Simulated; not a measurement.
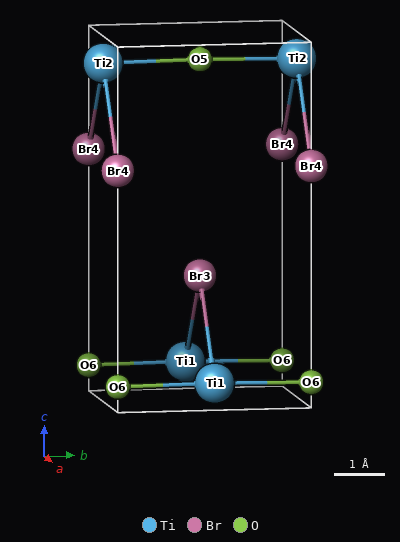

**Figure 1.** The structure as given in the input (ball-and-stick view of the cell of the calculation, seen slightly off an axis; atoms are numbered from 1 in the order of the input). Near neighbours in the crystal (not all of them lie inside the picture): Ti has 2 Br at 2.55 Å, 4 O at 1.96 to 1.97 Å and 4 Ti at 2.79 Å; Br has 2 Ti at 2.55 Å; O has 4 Ti at 1.96 to 1.97 Å.

## Geometry relaxation of TiBrO (part 1 of 3)

TiBrO (Pmmn, 6 atoms in the cell), computed with DFT, PBE, dispersion d3bj, plane waves, PAW, no spin polarisation.

The structure derives from an entry of the Crystallography Open Database. Figures and captions count atoms from 1; the log counts them from 0 in places.

**The program's output**
```
Warning: basis.ecutwfc = 240 eV is below the records' recommended 420 eV, and the density's cutoff is lower with it unless basis.ecutrho_ratio is high enough to keep the records' density cutoff: compare with a run at a higher cutoff
Engine: dft, x86_64-unknown-linux-gnu
Pseudopotentials: kind: paw
Pseudopotential: Ti, paw, valence charge 12, recommended cutoff 420 eV (normal), Ti.paw
Pseudopotential: Br, paw, valence charge 7, recommended cutoff 420 eV (normal), Br.paw
Pseudopotential: O, paw, valence charge 6, recommended cutoff 420 eV (normal), O.paw
Functional definition: PBE
  parameter kappa = 0.804
  parameter beta = 0.06672455060314922
  exchange = pbe_x(kappa = kappa, mu = beta*pi^2/3)
  correlation = pbe_c(beta = beta)
Crystal: 6 atoms, lattice volume = 95.562 Å³
Basis set: ecut = 240 eV, 819 PW (Γ), exchange–correlation on 36×40×80 points (8 copies of the dense FFT grid, shifted against one another)
Bands: 31, of which v1, the nominal top of the filled ones, is band 25 counted from 1 (24 counted from 0)
Symmetry: 8 space group operations
Space group: Pmmn (ITA 59), of the structure as read, at distance tolerance 4.6e-5 Å
k-points: 144 of 600
Non-local potential: Ti, projectors of the file, l = 0: 3, l = 1: 2, l = 2: 3, l = 3: 1
Non-local potential: Br, projectors of the file, l = 0: 2, l = 1: 2, l = 2: 2
Non-local potential: O, projectors of the file, l = 0: 2, l = 1: 2, l = 2: 1
PAW form: soft (Blöchl's): semilocal exchange-correlation on the pseudo side does not see the compensation charge
PAW one-centre angular grid: Ti, 590 points (default); XC on 64 Gauss nodes
PAW one-centre angular grid: Br, 110 points (default); XC on 64 Gauss nodes
PAW one-centre angular grid: O, 110 points (default); XC on 64 Gauss nodes
Initial density: superposition of atomic densities (neutral atoms: chi_scale 0, normalization atom), corrected by the library's trained network
Initial wavefunctions: pseudopotential atomic-orbital guess
Functional: x = pbe(κ = 0.804, μ = 0.2195149727645171), c = pbe(β = 0.06672455060314922)
SCF iter   1: F=—  HF=-11702.374726 eV  |F-HF|=—  |Δ(HF+E_count)|=         —  Δρ=4.52e-2  dr2=6.71e-1  ethr=1.77e-3  ⟨swp⟩=6.4  Hψ=20312  notcnv=0
preconditioner: auto → LDOS  [metal: Δε(μ)=0.009 eV  Ē_g=9.558 eV  σ=0.100 eV  W_gap=0.05  n_scr=20 (ndim 8)  ℏωp=22.1 eV  f_vac=0.031  D(μ)=2.02/eV (n_scr^D=12)  β→1.0]
SCF iter   2: F=—  HF=-11702.280280 eV  |F-HF|=—  |Δ(HF+E_count)|=   9.44e-2  Δρ=2.72e-2  dr2=5.41e-1  ethr=1.34e-3  ⟨swp⟩=2.6  Hψ=10109  notcnv=0  defer=135
SCF iter   3: F=—  HF=-11702.117969 eV  |F-HF|=—  |Δ(HF+E_count)|=   1.62e-1  Δρ=2.98e-3  dr2=1.03e-2  ethr=1.08e-3  ⟨swp⟩=2.4  Hψ=8075  notcnv=0  defer=135
SCF iter   4: F=—  HF=-11702.117311 eV  |F-HF|=—  |Δ(HF+E_count)|=   6.58e-4  Δρ=1.53e-3  dr2=8.94e-3  ethr=2.05e-5  ⟨swp⟩=3.5  Hψ=10533  notcnv=0  defer=127
SCF iter   5: F=—  HF=-11702.115828 eV  |F-HF|=—  |Δ(HF+E_count)|=   1.48e-3  Δρ=7.19e-4  dr2=1.27e-3  ethr=1.79e-5  ⟨swp⟩=2.0  Hψ=5180  notcnv=0  defer=127
SCF iter   6: F=—  HF=-11702.115605 eV  |F-HF|=—  |Δ(HF+E_count)|=   2.24e-4  Δρ=2.02e-4  dr2=9.25e-5  ethr=2.55e-6  ⟨swp⟩=2.0  Hψ=5381  notcnv=0  defer=127
SCF iter   7: F=—  HF=-11702.106949 eV  |F-HF|=—  |Δ(HF+E_count)|=   8.66e-3  Δρ=8.36e-5  dr2=5.52e-6  ethr=1.85e-7  ⟨swp⟩=2.6  Hψ=7826  notcnv=0  defer=127
SCF iter   8: F=—  HF=-11702.106948 eV  |F-HF|=—  |Δ(HF+E_count)|=   7.53e-7  Δρ=4.01e-5  dr2=8.58e-7  ethr=1.10e-8  ⟨swp⟩=2.1  Hψ=5957  notcnv=0  defer=127
SCF iter   9: F=-11702.106948 eV  HF=-11702.106948 eV  |F-HF|=1.95e-8  |Δ(HF+E_count)|=   5.53e-8  Δρ=4.03e-6  dr2=2.51e-8  ethr=2.00e-10  ⟨swp⟩=9.1  Hψ=20993  notcnv=0
SCF 1 converged in 9 iterations: F = -11702.106948 eV  dr2 = 2.51e-8
  greatest PAW one-centre occupation: 1.035 electrons in one spin orbital (limit 2), on the Ti atom at site 1 (counted from 0), in its partial waves of l = 1
relax step   1: F+E_penalty+E_count = -11702.10694825 eV  Δ(F+E_penalty+E_count) = +0.000e0 eV  max|allowed force component| = 4.076e-1 eV/Å  Δτ_max = 0.0000 Å  P = +8.104 GPa  Ω = 95.562 Å³  fix = [volume]  reactions: volume +8.104 GPa  (9 SCF iters, dr2 threshold 1.00e-7 eV, accepted)
Basis set: ecut = 240 eV, 813 PW (Γ), exchange–correlation on 36×40×80 points (8 copies of the dense FFT grid, shifted against one another)
Initial density: handed on by an earlier stage of this run
Initial wavefunctions: those handed on with the density
iter 1 solved again at ethr=2.19e-5 eV; its pass at ethr=3.10e-3 eV (dr2=1.09e-2 eV) is discarded
SCF iter   1: F=—  HF=-11702.050638 eV  |F-HF|=—  |Δ(HF+E_count)|=         —  Δρ=5.23e-3  dr2=1.09e-2  ethr=2.19e-5  ⟨swp⟩=2.6  Hψ=28679  notcnv=0
preconditioner: auto → LDOS  [metal: Δε(μ)=0.011 eV  Ē_g=9.249 eV  σ=0.100 eV  W_gap=0.06  n_scr=24 (ndim 8)  ℏωp=22.1 eV  f_vac=0.020  D(μ)=2.67/eV (n_scr^D=16)  β→1.0]
SCF iter   2: F=—  HF=-11702.053937 eV  |F-HF|=—  |Δ(HF+E_count)|=   3.30e-3  Δρ=1.69e-3  dr2=2.71e-3  ethr=2.19e-5  ⟨swp⟩=2.0  Hψ=6933  notcnv=0
SCF iter   3: F=—  HF=-11702.053311 eV  |F-HF|=—  |Δ(HF+E_count)|=   6.25e-4  Δρ=5.02e-4  dr2=6.43e-4  ethr=5.41e-6  ⟨swp⟩=2.2  Hψ=6957  notcnv=0
SCF iter   4: F=—  HF=-11702.053158 eV  |F-HF|=—  |Δ(HF+E_count)|=   1.53e-4  Δρ=1.55e-4  dr2=2.48e-5  ethr=1.29e-6  ⟨swp⟩=2.4  Hψ=6156  notcnv=0
SCF iter   5: F=—  HF=-11702.043811 eV  |F-HF|=—  |Δ(HF+E_count)|=   9.35e-3  Δρ=7.45e-5  dr2=2.76e-6  ethr=4.95e-8  ⟨swp⟩=2.8  Hψ=8675  notcnv=0
SCF iter   6: F=-11702.043811 eV  HF=-11702.043811 eV  |F-HF|=5.00e-8  |Δ(HF+E_count)|=   8.49e-8  Δρ=1.92e-5  dr2=1.33e-7  ethr=1.20e-9  ⟨swp⟩=7.2  Hψ=20066  notcnv=0
SCF 2 converged in 6 iterations: F = -11702.043811 eV  dr2 = 1.33e-7
[... from here on the iterations of each SCF are left out, up to the last one ...]
relax step   2: F+E_penalty+E_count = -11702.04381123 eV  Δ(F+E_penalty+E_count) = +6.314e-2 eV  max|allowed force component| = 3.381e-1 eV/Å  Δτ_max = 0.0995 Å  P = +2.822 GPa  Ω = 95.562 Å³  energy of the carried Pulay correction = +5.876e-14 eV  fix = [volume]  (6 SCF iters, dr2 threshold 6.00e-7 eV, rejected (line search))
Basis set: ecut = 240 eV, 817 PW (Γ), exchange–correlation on 36×40×80 points (8 copies of the dense FFT grid, shifted against one another)
preconditioner: auto → LDOS  [metal: Δε(μ)=0.008 eV  Ē_g=9.366 eV  σ=0.100 eV  W_gap=0.05  n_scr=20 (ndim 8)  ℏωp=22.1 eV  f_vac=0.029  D(μ)=2.50/eV (n_scr^D=16)  β→1.0]
SCF 3 converged in 10 iterations: F = -11702.145358 eV  dr2 = 5.82e-12
relax step   3: F+E_penalty+E_count = -11702.14535780 eV  Δ(F+E_penalty+E_count) = -3.841e-2 eV  max|allowed force component| = 1.963e-1 eV/Å  Δτ_max = 0.0469 Å  P = +5.712 GPa  Ω = 95.562 Å³  fix = [volume]  reactions: volume +5.712 GPa  (10 SCF iters, accepted)
preconditioner: auto → LDOS  [metal: Δε(μ)=0.003 eV  Ē_g=9.358 eV  σ=0.100 eV  W_gap=0.02  n_scr=20 (ndim 8)  ℏωp=22.1 eV  f_vac=0.027  D(μ)=2.60/eV (n_scr^D=16)  β→1.0]
SCF 4 converged in 4 iterations: F = -11702.147145 eV  dr2 = 5.57e-7
relax step   4: F+E_penalty+E_count = -11702.14714452 eV  Δ(F+E_penalty+E_count) = -1.787e-3 eV  max|allowed force component| = 1.603e-1 eV/Å  Δτ_max = 0.0037 Å  P = +5.529 GPa  Ω = 95.562 Å³  energy of the carried Pulay correction = -5.876e-15 eV  fix = [volume]  reactions: volume +5.529 GPa  (4 SCF iters, dr2 threshold 6.00e-7 eV, accepted)
preconditioner: auto → LDOS  [metal: Δε(μ)=0.008 eV  Ē_g=9.326 eV  σ=0.100 eV  W_gap=0.05  n_scr=20 (ndim 8)  ℏωp=22.1 eV  f_vac=0.027  D(μ)=3.11/eV (n_scr^D=20)  β→1.0]
SCF 5 converged in 5 iterations: F = -11702.151183 eV  dr2 = 2.41e-7
relax step   5: F+E_penalty+E_count = -11702.15118283 eV  Δ(F+E_penalty+E_count) = -4.038e-3 eV  max|allowed force component| = 2.736e-2 eV/Å  Δτ_max = 0.0182 Å  P = +4.904 GPa  Ω = 95.562 Å³  energy of the carried Pulay correction = +1.175e-14 eV  fix = [volume]  reactions: volume +4.904 GPa  (5 SCF iters, dr2 threshold 6.00e-7 eV, accepted)
preconditioner: auto → LDOS  [metal: Δε(μ)=0.015 eV  Ē_g=9.330 eV  σ=0.100 eV  W_gap=0.08  n_scr=20 (ndim 8)  ℏωp=22.1 eV  f_vac=0.027  D(μ)=3.20/eV (n_scr^D=20)  β→1.0]
SCF 6 converged in 4 iterations: F = -11702.151291 eV  dr2 = 1.26e-7
relax step   6: F+E_penalty+E_count = -11702.15129074 eV  Δ(F+E_penalty+E_count) = -1.079e-4 eV  max|allowed force component| = 2.644e-2 eV/Å  Δτ_max = 0.0040 Å  P = +4.842 GPa  Ω = 95.562 Å³  energy of the carried Pulay correction = +1.175e-14 eV  fix = [volume]  reactions: volume +4.842 GPa  (4 SCF iters, dr2 threshold 1.40e-7 eV, accepted)
preconditioner: auto → LDOS  [metal: Δε(μ)=0.006 eV  Ē_g=9.323 eV  σ=0.100 eV  W_gap=0.03  n_scr=20 (ndim 8)  ℏωp=22.1 eV  f_vac=0.027  D(μ)=3.13/eV (n_scr^D=20)  β→1.0]
SCF 7 converged in 4 iterations: F = -11702.151377 eV  dr2 = 2.38e-8
relax step   7: F+E_penalty+E_count = -11702.15137732 eV  Δ(F+E_penalty+E_count) = -8.658e-5 eV  max|allowed force component| = 3.981e-3 eV/Å  Δτ_max = 0.0013 Å  P = +4.814 GPa  Ω = 95.562 Å³  energy of the carried Pulay correction = +1.175e-14 eV  fix = [volume]  reactions: volume +4.814 GPa  (4 SCF iters, dr2 threshold 1.02e-7 eV, accepted)
Basis set: ecut = 240 eV, 817 PW (Γ), exchange–correlation on 36×48×80 points (8 copies of the dense FFT grid, shifted against one another)
Initial wavefunctions: pseudopotential atomic-orbital guess (no wavefunctions were taken with the density)
preconditioner: auto → LDOS  [metal: Δε(μ)=0.008 eV  Ē_g=9.324 eV  σ=0.100 eV  W_gap=0.04  n_scr=20 (ndim 8)  ℏωp=22.1 eV  f_vac=0.026  D(μ)=3.04/eV (n_scr^D=20)  β→1.0]
SCF 8 converged in 6 iterations: F = -11702.147486 eV  dr2 = 1.88e-10
relax step   8: F+E_penalty+E_count = -11702.14748557 eV  Δ(F+E_penalty+E_count) = +3.892e-3 eV  max|allowed force component| = 3.020e-2 eV/Å  Δτ_max = 0.0000 Å  P = +4.509 GPa  Ω = 95.562 Å³  fix = [volume]  reactions: volume +4.509 GPa  stress off target by 2.51e-1 GPa on what of the cell is left free  SCF on the basis re-selected at this cell (its energy is not comparable with the rows above)  (6 SCF iters)
basis re-selected at this cell: Δ(F+E_penalty+E_count) = +3.892e-3 eV, ΔP = -0.304 GPa vs the last step (what re-selecting the basis moved, of the pressure what is left beyond the Pulay correction that the steps carried, after the strain that the cell walked since its last selection, with what the two solves' SCF thresholds leave and, on support functions, any second-order correction that the steps lacked; it is no measure of the basis error at this ecutwfc). The dense FFT grid was sized anew with the basis: this SCF ran on 18×24×40 points, the steps before it on 18×20×40, so part of this shift can come from that change (see relax.cell in the input reference). This SCF's stress stands 2.51e-1 GPa from its target on what of the cell is left free (relax.cell.stress_tol is 1.00e-1 GPa) and its largest allowed force component is 3.02e-2 eV/Å (relax.f_tol is 1.00e-2 eV/Å): not within both, so this SCF does not close the relaxation
preconditioner: auto → LDOS  [metal: Δε(μ)=0.011 eV  Ē_g=9.325 eV  σ=0.100 eV  W_gap=0.06  n_scr=20 (ndim 8)  ℏωp=22.1 eV  f_vac=0.026  D(μ)=2.88/eV (n_scr^D=16)  β→1.0]
SCF 9 converged in 5 iterations: F = -11702.149671 eV  dr2 = 6.89e-8
relax step   9: F+E_penalty+E_count = -11702.14967098 eV  Δ(F+E_penalty+E_count) = -2.185e-3 eV  max|allowed force component| = 1.665e-3 eV/Å  Δτ_max = 0.0038 Å  P = +4.644 GPa  Ω = 95.562 Å³  energy of the carried Pulay correction = +1.929e-3 eV  fix = [volume]  reactions: volume +4.644 GPa  (5 SCF iters, dr2 threshold 1.57e-7 eV, accepted)
preconditioner: auto → LDOS  [metal: Δε(μ)=0.015 eV  Ē_g=9.328 eV  σ=0.100 eV  W_gap=0.08  n_scr=20 (ndim 8)  ℏωp=22.1 eV  f_vac=0.026  D(μ)=2.85/eV (n_scr^D=16)  β→1.0]
SCF 10 converged in 7 iterations: F = -11702.143074 eV  dr2 = 2.18e-11
relax step  10: F+E_penalty+E_count = -11702.14307376 eV  Δ(F+E_penalty+E_count) = +6.597e-3 eV  max|allowed force component| = 3.134e-3 eV/Å  Δτ_max = 0.0000 Å  P = +4.635 GPa  Ω = 95.562 Å³  fix = [volume]  reactions: volume +4.635 GPa  stress off target by 2.64e-1 GPa on what of the cell is left free  SCF on the basis re-selected at this cell (its energy is not comparable with the rows above)  (7 SCF iters)
basis re-selected at this cell: Δ(F+E_penalty+E_count) = +6.597e-3 eV, ΔP = -0.009 GPa vs the last step (what re-selecting the basis moved, of the pressure what is left beyond the Pulay correction that the steps carried, after the strain that the cell walked since its last selection, with what the two solves' SCF thresholds leave and, on support functions, any second-order correction that the steps lacked; it is no measure of the basis error at this ecutwfc). This SCF's stress stands 2.64e-1 GPa from its target on what of the cell is left free (relax.cell.stress_tol is 1.00e-1 GPa) and its largest allowed force component is 3.13e-3 eV/Å (relax.f_tol is 1.00e-2 eV/Å): not within both, so this SCF does not close the relaxation
preconditioner: auto → LDOS  [metal: Δε(μ)=0.013 eV  Ē_g=9.327 eV  σ=0.100 eV  W_gap=0.07  n_scr=20 (ndim 8)  ℏωp=22.1 eV  f_vac=0.026  D(μ)=2.81/eV (n_scr^D=16)  β→1.0]
SCF 11 converged in 4 iterations: F = -11702.144773 eV  dr2 = 1.74e-8
relax step  11: F+E_penalty+E_count = -11702.14477309 eV  Δ(F+E_penalty+E_count) = -1.699e-3 eV  max|allowed force component| = 7.222e-4 eV/Å  Δτ_max = 0.0010 Å  P = +4.628 GPa  Ω = 95.562 Å³  energy of the carried Pulay correction = +1.591e-3 eV  fix = [volume]  reactions: volume +4.628 GPa  (4 SCF iters, dr2 threshold 1.74e-7 eV, accepted)
preconditioner: auto → LDOS  [metal: Δε(μ)=0.013 eV  Ē_g=9.328 eV  σ=0.100 eV  W_gap=0.07  n_scr=20 (ndim 8)  ℏωp=22.1 eV  f_vac=0.026  D(μ)=2.84/eV (n_scr^D=16)  β→1.0]
SCF 12 converged in 6 iterations: F = -11702.143774 eV  dr2 = 1.53e-10
relax step  12: F+E_penalty+E_count = -11702.14377398 eV  Δ(F+E_penalty+E_count) = +9.991e-4 eV  max|allowed force component| = 9.276e-4 eV/Å  Δτ_max = 0.0000 Å  P = +4.620 GPa  Ω = 95.562 Å³  fix = [volume]  reactions: volume +4.620 GPa  stress off target by 2.30e-1 GPa on what of the cell is left free  SCF on the basis re-selected at this cell (its energy is not comparable with the rows above)  (6 SCF iters)
basis re-selected at this cell: Δ(F+E_penalty+E_count) = +9.991e-4 eV, ΔP = -0.008 GPa vs the last step (what re-selecting the basis moved, of the pressure what is left beyond the Pulay correction that the steps carried, after the strain that the cell walked since its last selection, with what the two solves' SCF thresholds leave and, on support functions, any second-order correction that the steps lacked; it is no measure of the basis error at this ecutwfc). This SCF's stress stands 2.30e-1 GPa from its target on what of the cell is left free (relax.cell.stress_tol is 1.00e-1 GPa) and its largest allowed force component is 9.28e-4 eV/Å (relax.f_tol is 1.00e-2 eV/Å): not within both, so this SCF does not close the relaxation
preconditioner: auto → LDOS  [metal: Δε(μ)=0.010 eV  Ē_g=9.327 eV  σ=0.100 eV  W_gap=0.05  n_scr=20 (ndim 8)  ℏωp=22.1 eV  f_vac=0.026  D(μ)=2.80/eV (n_scr^D=16)  β→1.0]
SCF 13 converged in 4 iterations: F = -11702.145107 eV  dr2 = 4.63e-8
```

Timing: the PBE+D3(BJ) fixed-volume relaxation behind this (6 atoms in its input) took 2.5 min of wall time on one thread of Intel Xeon Platinum 8488C (Sapphire Rapids), with a peak memory of 0.59 GiB. Launch command: `dft run input.yaml --threads 1 --pin off --max-ram 2560MiB --backend cpu --events-out ev --progress --plain --runs-dir out`. The host was shared, and the program was a development build.
